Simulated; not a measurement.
## Single-point calculation of WO₂

The run: single-point calculation of WO₂ (P4₂/mnm, 6 atoms in the cell). Method and program: DFT LDA+U, scalar-relativistic, plane waves, PAW, Ueff = 6 eV on W atom 1 d; Ueff = 6 eV on W atom 2 d, spin-polarised.

The structure derives from an entry of the Crystallography Open Database. The run did not end well. It belongs to a series of runs on one base structure; here: antiferromagnetic directions held.

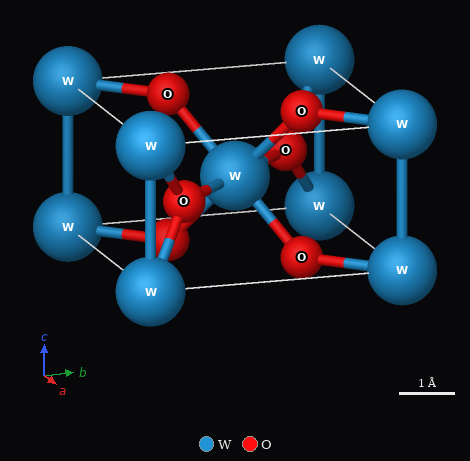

Figure 1. The structure (ball-and-stick view of the cell of the calculation, seen slightly off an axis). Near neighbours in the crystal (not all of them lie inside the picture): W has 6 O at 1.95 to 2.06 Å and 2 W at 2.77 Å; O has 3 W at 1.95 to 2.06 Å.

**Input file**
```yaml
crystal:
  lattice:
    - [4.8600002, 0.0, 0.0]
    - [0.0, 4.8600002, 0.0]
    - [0.0, 0.0, 2.77000011]
  atoms:
    - { symbol: W, position: [0.0, 0.0, 0.0], spin: 2.0 }
    - { symbol: W, position: [0.5, 0.5, 0.5], spin: -2.0 }
    - { symbol: O, position: [0.3, 0.3, 0.0] }
    - { symbol: O, position: [0.2, 0.8, 0.5] }
    - { symbol: O, position: [0.7, 0.7, 0.0] }
    - { symbol: O, position: [0.8, 0.2, 0.5] }
basis:
  ecutwfc: 420
  ecutrho_ratio: 4
kpoints:
  mp_grid: { grid: [4, 4, 7] }
hamiltonian:
  xc: lda
  hubbard:
    sites:
      - { site: 0, l: d, u_eff: 6.0, starting_ns: [{ spin: up, occupation_matrix: s0up }, { spin: down, occupation_matrix: s0down }] }
      - { site: 1, l: d, u_eff: 6.0, starting_ns: [{ spin: up, occupation_matrix: s1up }, { spin: down, occupation_matrix: s1down }] }
    occupation_matrices:
      s0up:
        matrix:
          - [0.69386, 0.0, 0.0, 0.0, 0.43137]
          - [0.0, 0.495, 0.475, 0.0, 0.0]
          - [0.0, 0.475, 0.495, 0.0, 0.0]
          - [0.0, 0.0, 0.0, 0.02, 0.0]
          - [0.43137, 0.0, 0.0, 0.0, 0.29614]
      s0down:
        matrix:
          - [0.02, 0.0, 0.0, 0.0, 0.0]
          - [0.0, 0.02, 0.0, 0.0, 0.0]
          - [0.0, 0.0, 0.02, 0.0, 0.0]
          - [0.0, 0.0, 0.0, 0.02, 0.0]
          - [0.0, 0.0, 0.0, 0.0, 0.02]
      s1up:
        matrix:
          - [0.02, 0.0, 0.0, 0.0, 0.0]
          - [0.0, 0.02, 0.0, 0.0, 0.0]
          - [0.0, 0.0, 0.02, 0.0, 0.0]
          - [0.0, 0.0, 0.0, 0.02, 0.0]
          - [0.0, 0.0, 0.0, 0.0, 0.02]
      s1down:
        matrix:
          - [0.69386, 0.0, 0.0, 0.0, -0.43137]
          - [0.0, 0.495, -0.475, 0.0, 0.0]
          - [0.0, -0.475, 0.495, 0.0, 0.0]
          - [0.0, 0.0, 0.0, 0.02, 0.0]
          - [-0.43137, 0.0, 0.0, 0.0, 0.29614]
    ns_hold: { iters: 8 }
scf:
  occupations: { method: gaussian, width: 0.05 }
  lower_state_search: "off"
  max_iter: 150
output:
  forces: true
  stress: true
  eigenvalues: true
  populations: true
  hubbard: { sites: [{ site: 0, l: d }, { site: 1, l: d }] }
magnetization:
  spin_polarized: true
  spin_locking: { lock_directions: true }
```

Run on 4 threads of Arm Neoverse V1, 24 GiB of memory available, shared host.

Run as:
```bash
dft run input.yaml --threads 4 --pin off --max-ram 6144MiB --backend cpu --events-out ev --progress --plain --runs-dir out
```

**What the program printed**
```
Warning: output.stress: scf.convergence.dr2_threshold = 1e-7 eV (the SCF's general default) is looser than the 6e-10 eV advised for a printed stress (1e-10 eV for each atom of the cell: 6). What an SCF threshold leaves in a stress goes as its square root, and in the free energy as the threshold itself, and one threshold admits the most on a small cell: of the crystals measured, under no hybrid functional and no lock of the moments, on runs that ended without the residual-converged pass, on stresses that held no estimate of that error, the worst erred by over 100 MPa in a component at 1e-7 eV an atom and by under 5 at 1e-10. Set scf.convergence.dr2_threshold to 6e-10 eV or tighter. The threshold is an SCF's pass mark: one that does not reach it within its budget of iterations ends unconverged, or closes short of it on a stop that the run arms, and scf.convergence.dr2_threshold's page says what that costs each kind of run
Warning: output.stress: the lock of the moments that magnetization.spin_locking holds to the close lets an SCF meet its threshold on dr2 anywhere within the lock's freeze window, and the stress can move with the moments there: no threshold on dr2 bounds that. The window is the square root of the freeze energy over magnetization.spin_locking.lambda. Set magnetization.spin_locking.freeze_energy_tol to 1e-7 of magnetization.spin_locking.lambda or tighter (1e-7 eV at magnetization.spin_locking.lambda's default), and hold the SCF's own gates tight with it: the threshold on dr2 and, on a non-collinear run, whose gate on the magnetisation can be let go, scf.convergence.magnetization_residual_energy_tol, under 2e-7 eV over the cell's volume in cubic angstroms (a run under these bars is not thereby shown to hold its stress)
W: projections on atomic orbitals take those of the free atom [Kr 4d10 4f14] 5s2 5p6 5d4 6s2, of charge +0.00 (hamiltonian.pseudopotentials.projection_atoms); the dataset's partial waves leave at most 6.5e-5 of an orbital's norm unspanned inside its sphere
O: projections on atomic orbitals take those of the free atom [He] 2s2 2p4, of charge +0.00 (hamiltonian.pseudopotentials.projection_atoms); the dataset's partial waves leave at most 1.9e-8 of an orbital's norm unspanned inside its sphere
Engine: dft, aarch64-unknown-linux-gnu
Pseudopotentials: kind: paw
Pseudopotential: W, paw, valence charge 14, recommended cutoff 420 eV (normal), W.paw
Pseudopotential: O, paw, valence charge 6, recommended cutoff 420 eV (normal), O.paw
Functional definition: SPW92
  exchange = slater_x
  correlation = pw_c
Crystal: 6 atoms, lattice volume = 65.426 Å³
Basis set: ecut = 420 eV, 1293 PW (Γ)
Bands: 34, of which v1, the nominal top of the filled ones, is band 26 counted from 1 (25 counted from 0)
Symmetry: 8 space group operations
Space group: Cmmm (ITA 65), of the structure as read, at distance tolerance 4.0e-5 Å
Magnetic group: BNS 136.498 (UNI 1158), of the structure as read, at distance tolerance 4.0e-5 Å
k-points: 28 of 112
Non-local potential: W, projectors of the file, l = 0: 3, l = 1: 2, l = 2: 2, l = 3: 1
Non-local potential: O, projectors of the file, l = 0: 2, l = 1: 2, l = 2: 1
PAW form: soft (Blöchl's): semilocal exchange-correlation on the pseudo side does not see the compensation charge
PAW frozen core: W, regenerated for the run's functional, and the local potential with it (the file was generated under x = pbe(κ = 0.804, μ = 0.2195149727645171), c = pbe(β = 0.06672455060314922))
PAW frozen core: O, regenerated for the run's functional, and the local potential with it (the file was generated under x = pbe(κ = 0.804, μ = 0.2195149727645171), c = pbe(β = 0.06672455060314922))
PAW one-centre angular grid: W, 590 points (default); XC on 64 Gauss nodes
PAW one-centre angular grid: O, 110 points (default); XC on 64 Gauss nodes
Initial density: superposition of atomic densities (chi_scale 0.1, normalization cell, long waves kept (reshape's long-wave potential 0.00 eV rms))
Starting moments: Σ|m| = 4 μB on 2 of 6 sites
Starting magnetic order: altermagnet, d-wave, planar spin-momentum locking; spin-degenerate planes through Γ normal to [0 1 0], [1 0 0] of the run's lattice
Initial wavefunctions: pseudopotential atomic-orbital guess
Functional: x = slater, c = lda
SCF iter   1: F=-22456.528358 eV  HF=-22470.065952 eV  |F-HF|=1.35e1  |Δ(HF+E_count)|=         —  Δρ=9.41e-2 (↑9.41e-2 ↓9.41e-2)  dr2=1.63e1  dr2_m=1.32e0  M=0.000 μB ∫|m|=3.700 μB  β_m=0.30  ethr=3.10e-3  ⟨swp⟩=6.0  Hψ=8000  notcnv=0  defer=5
preconditioner: auto → Resta (q_TF=auto, 2.626 Å⁻¹)  ε∞=4.3  [insulator: Δε(μ)=0.526 eV  Ē_g=15.104 eV  σ=0.050 eV  W_gap=1.00  n_scr=22 (ndim 8)  ℏωp=27.5 eV  f_vac=0.000  D(μ)=0.00/eV (n_scr^D=0)  ε∞_Penn≈4.3]
spin=Collinear: Resta preconditioning applied to the charge; magnetization (m = ρ↑ − ρ↓) channel mixes plain (no charge-response kernel on spin).
SCF iter   2: F=-22464.239567 eV  HF=-22466.437919 eV  |F-HF|=2.20e0  |Δ(HF+E_count)|=    3.63e0  Δρ=4.99e-2 (↑4.99e-2 ↓4.99e-2)  dr2=3.28e0  dr2_m=6.47e-1  M=0.000 μB ∫|m|=3.651 μB  β_m=0.42  ethr=3.10e-3  ⟨swp⟩=2.8  Hψ=3763  notcnv=0  defer=156
SCF iter   3: F=-22465.708980 eV  HF=-22465.758660 eV  |F-HF|=4.97e-2  |Δ(HF+E_count)|=   6.79e-1  Δρ=2.05e-2 (↑2.05e-2 ↓2.05e-2)  dr2=2.46e-1  dr2_m=1.06e-1  M=0.000 μB ∫|m|=3.614 μB  β_m=0.67  ethr=3.10e-3  ⟨swp⟩=2.7  Hψ=3541  notcnv=0  defer=160
SCF iter   4: F=-22465.728887 eV  HF=-22465.739503 eV  |F-HF|=1.06e-2  |Δ(HF+E_count)|=   1.92e-2  Δρ=2.46e-3 (↑2.46e-3 ↓2.46e-3)  dr2=1.66e-2  dr2_m=1.51e-4  M=0.000 μB ∫|m|=3.622 μB  β_m=0.71  ethr=4.73e-4  ⟨swp⟩=2.5  Hψ=3528  notcnv=0  defer=160
SCF iter   5: F=-22465.736447 eV  HF=-22465.736484 eV  |F-HF|=3.69e-5  |Δ(HF+E_count)|=   3.02e-3  Δρ=6.43e-4 (↑6.43e-4 ↓6.42e-4)  dr2=7.78e-4  dr2_m=4.80e-5  M=0.000 μB ∫|m|=3.619 μB  β_m=0.85  ethr=3.19e-5  ⟨swp⟩=2.0  Hψ=2930  notcnv=0  defer=160
SCF iter   6: F=-22465.736568 eV  HF=-22465.736576 eV  |F-HF|=7.96e-6  |Δ(HF+E_count)|=   9.15e-5  Δρ=8.82e-5 (↑8.79e-5 ↓8.82e-5)  dr2=3.37e-5  dr2_m=7.98e-8  M=0.000 μB ∫|m|=3.620 μB  β_m=0.93  ethr=1.50e-6  ⟨swp⟩=2.6  Hψ=2827  notcnv=0  defer=160
SCF iter   7: F=-22465.736574 eV  HF=-22465.736576 eV  |F-HF|=1.53e-6  |Δ(HF+E_count)|=   1.05e-7  Δρ=3.16e-5 (↑3.16e-5 ↓2.99e-5)  dr2=2.56e-6  dr2_m=1.31e-8  M=0.000 μB ∫|m|=3.620 μB  β_m=0.96  ethr=6.48e-8  ⟨swp⟩=2.3  Hψ=2656  notcnv=0  defer=160
SCF iter   8: F=-22465.736575 eV  HF=-22465.736576 eV  |F-HF|=5.09e-7  |Δ(HF+E_count)|=   2.06e-7  Δρ=1.79e-5 (↑1.69e-5 ↓1.79e-5)  dr2=5.70e-7  dr2_m=6.54e-10  M=0.000 μB ∫|m|=3.620 μB  β_m=0.78  ethr=4.93e-9  ⟨swp⟩=2.0  Hψ=2694  notcnv=0  defer=160
SCF iter   9: F=-22465.736576 eV  HF=-22465.736576 eV  |F-HF|=1.15e-8  |Δ(HF+E_count)|=   1.36e-7  Δρ=3.59e-6 (↑3.59e-6 ↓3.18e-6)  dr2=1.98e-8  dr2_m=4.80e-10  M=0.000 μB ∫|m|=3.620 μB  β_m=0.78  ethr=1.92e-10  ⟨swp⟩=10.4  Hψ=9261  notcnv=0
Mixer restart at iter 9: flushing history
SCF iter  10: F=-22468.095790 eV  HF=-22465.736852 eV  |F-HF|=2.36e0  |Δ(HF+E_count)|=         —  Δρ=1.68e-5 (↑1.68e-5 ↓1.67e-5)  dr2=8.02e-7  dr2_m=1.34e-8  M=0.000 μB ∫|m|=3.620 μB  β_m=0.78  ethr=3.80e-11  ⟨swp⟩=3.0  Hψ=3799  notcnv=0
[... 130 lines of further cycles ...]
SCF iter 141: F=-22468.403965 eV  HF=-22468.403424 eV  |F-HF|=5.41e-4  |Δ(HF+E_count)|=   3.87e-4  Δρ=5.42e-4 (↑5.42e-4 ↓5.16e-4)  dr2=1.64e-4  dr2_m=8.99e-5  M=0.010 μB ∫|m|=3.358 μB  β_m=0.00  ethr=3.80e-11  ⟨swp⟩=5.2  Hψ=6435  notcnv=0  defer=152
SCF iter 142: F=-22468.403144 eV  HF=-22468.402849 eV  |F-HF|=2.95e-4  |Δ(HF+E_count)|=   5.75e-4  Δρ=4.06e-4 (↑4.06e-4 ↓3.74e-4)  dr2=8.91e-5  dr2_m=4.89e-5  M=-0.004 μB ∫|m|=3.365 μB  β_m=0.00  ethr=3.80e-11  ⟨swp⟩=5.1  Hψ=6339  notcnv=0  defer=152
SCF iter 143: F=-22468.402692 eV  HF=-22468.402309 eV  |F-HF|=3.84e-4  |Δ(HF+E_count)|=   5.40e-4  Δρ=4.77e-4 (↑4.77e-4 ↓4.11e-4)  dr2=1.18e-4  dr2_m=6.40e-5  M=-0.006 μB ∫|m|=3.368 μB  β_m=0.00  ethr=3.80e-11  ⟨swp⟩=4.8  Hψ=6052  notcnv=0  defer=152
SCF iter 144: F=-22468.402451 eV  HF=-22468.401973 eV  |F-HF|=4.78e-4  |Δ(HF+E_count)|=   3.35e-4  Δρ=5.34e-4 (↑5.34e-4 ↓4.56e-4)  dr2=1.46e-4  dr2_m=7.94e-5  M=-0.006 μB ∫|m|=3.370 μB  β_m=0.00  ethr=3.80e-11  ⟨swp⟩=4.2  Hψ=5584  notcnv=0  defer=152
SCF iter 145: F=-22468.402837 eV  HF=-22468.402495 eV  |F-HF|=3.42e-4  |Δ(HF+E_count)|=   5.22e-4  Δρ=4.53e-4 (↑4.53e-4 ↓3.85e-4)  dr2=1.06e-4  dr2_m=5.65e-5  M=-0.007 μB ∫|m|=3.367 μB  β_m=0.00  ethr=3.80e-11  ⟨swp⟩=4.8  Hψ=5947  notcnv=0  defer=152
SCF iter 146: F=-22468.403191 eV  HF=-22468.402863 eV  |F-HF|=3.28e-4  |Δ(HF+E_count)|=   3.68e-4  Δρ=4.41e-4 (↑4.41e-4 ↓3.80e-4)  dr2=1.02e-4  dr2_m=5.41e-5  M=-0.010 μB ∫|m|=3.364 μB  β_m=0.00  ethr=3.80e-11  ⟨swp⟩=4.5  Hψ=5740  notcnv=0  defer=152
SCF iter 147: F=-22468.403780 eV  HF=-22468.403294 eV  |F-HF|=4.86e-4  |Δ(HF+E_count)|=   4.31e-4  Δρ=5.10e-4 (↑5.10e-4 ↓4.91e-4)  dr2=1.47e-4  dr2_m=7.96e-5  M=-0.015 μB ∫|m|=3.359 μB  β_m=0.00  ethr=3.80e-11  ⟨swp⟩=4.5  Hψ=5724  notcnv=0  defer=152
SCF iter 148: F=-22468.403715 eV  HF=-22468.403243 eV  |F-HF|=4.72e-4  |Δ(HF+E_count)|=   5.08e-5  Δρ=5.03e-4 (↑5.03e-4 ↓4.84e-4)  dr2=1.42e-4  dr2_m=7.80e-5  M=-0.015 μB ∫|m|=3.360 μB  β_m=0.00  ethr=3.80e-11  ⟨swp⟩=7.0  Hψ=8127  notcnv=0
SCF iter 149: F=-22468.403978 eV  HF=-22468.403435 eV  |F-HF|=5.43e-4  |Δ(HF+E_count)|=   1.92e-4  Δρ=5.31e-4 (↑5.31e-4 ↓5.27e-4)  dr2=1.66e-4  dr2_m=8.88e-5  M=-0.011 μB ∫|m|=3.358 μB  β_m=0.00  ethr=3.80e-11  ⟨swp⟩=3.0  Hψ=9170  notcnv=0
SCF iter 150: F=-22468.404671 eV  HF=-22468.403789 eV  |F-HF|=8.83e-4  |Δ(HF+E_count)|=   3.54e-4  Δρ=6.89e-4 (↑6.61e-4 ↓6.89e-4)  dr2=2.73e-4  dr2_m=1.44e-4  M=-0.011 μB ∫|m|=3.354 μB  β_m=0.00  ethr=3.80e-11  ⟨swp⟩=3.0  Hψ=9018  notcnv=0
Occupation matrices written to [file]
Error: did not converge after 150 iterations: onsite_residual = 1.03e-3 (threshold 1.00e-7), under the density mixer `msr1`, which `scf.mixing.algorithm: auto` chose by the deck's other keys (type `scf.mixing.algorithm: msr1` to keep it); raise `scf.max_iter`, which need not help a stalled SCF, or adjust the mixing (`scf.mixing`) or, under a smearing, its width (`scf.occupations.width`, in either direction: another width is another result); this SCF holds its density and magnetisation to the symmetry operations that it keeps, and cannot end on a state that breaks one of them: if the state sought breaks one, re-run with `crystal.symmetry.detect: false`, without `crystal.symmetry.time_reversal: true`, on a non-collinear deck whose state breaks time reversal, with `crystal.symmetry.time_reversal: false` beside it (there exact exchange or a DFT+U term alone can polarise the run; a magnetic state wants starting moments), where the deck allows it (that run may end on another state, and need not converge either) — the other mixer that `auto` picks from is left to try (`scf.mixing.algorithm: broyden`); it can need more iterations, either can converge an SCF that the other leaves open, and the two can end on different states; the input reference at `scf.mixing.algorithm` says more, and from which start to try it
```

**What the run reported**

```tsv
quantity	value
outcome	not converged
space group (tolerance 0.01 Å)	P4₂/mnm (136)
wall time	39 s (CPU time 2.5 min)
peak memory	0.42 GiB
```

**What went wrong**

The run did not converge: “did not converge after 150 iterations: onsite_residual = 1.03e-3 (threshold 1.00e-7), under the density mixer `msr1`, which `scf.mixing.algorithm: auto` chose by the deck's other keys (type `scf.mixing.algorithm: msr1` to keep it) …” Its last values are not results. Notes on the run: the SCF threshold is looser than advised for the printed stress.
